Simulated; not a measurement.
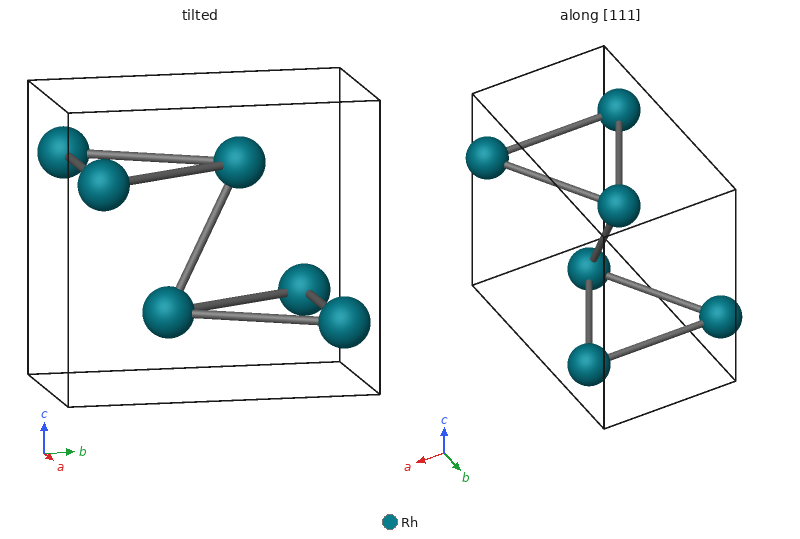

Figure: ball-and-stick view slightly off an axis and along [111]. The parallelepiped is the conventional unit cell. Cell: a = 2.731 Å, b = 4.730 Å, c = 4.428 Å, α = 90.00°, β = 90.00°, γ = 90.00°.

- The element is rhodium.
- The structure has Cmcm (No. 63) symmetry and a base-centred orthorhombic lattice.
- The cell holds four atoms.
- Taking every contact within bonding distance, one finds Rh 8. Some metal-metal contacts may not be counted.

The starting point was a structure listed in the Materials Project. Earlier steps of the study may have refined or changed the cell and positions. It was set up as input for a calculation with the program.

The PBE single point behind this (2 atoms in its input) lasted 0.26 s of wall time on one thread (processor not recorded). The program was a development build.
